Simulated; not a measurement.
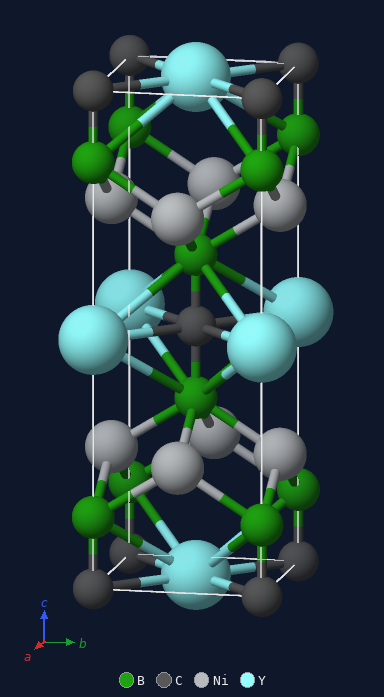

Ball-and-stick representation of a periodic structure, projected slightly off an axis. The conventional unit cell is drawn as a box.

### Which compound is drawn?

YNi2B2C. The cell holds 2 Y, 4 Ni, 4 B, 2 C, counting shared atoms by their share.

### Identify the Bravais lattice.

Body-centred tetragonal.

### What space-group symmetry does the structure have?

I4/mmm (No. 139), with B on 4e, C on 2a, Ni on 4d and Y on 2b.

It goes back to a structure listed in the Materials Project. Earlier steps of the study, as a rule a relaxation of our own, may have changed the cell and positions, so they can lie some per cent off the listed ones. It went into a calculation with the program.

Run time: the r2SCAN single point behind this (6 atoms in its input) needed 4.3 min (wall time) on 4 threads of Arm Neoverse V1, with a peak memory of 1 GiB. The host was shared with other jobs. The program was a development build.
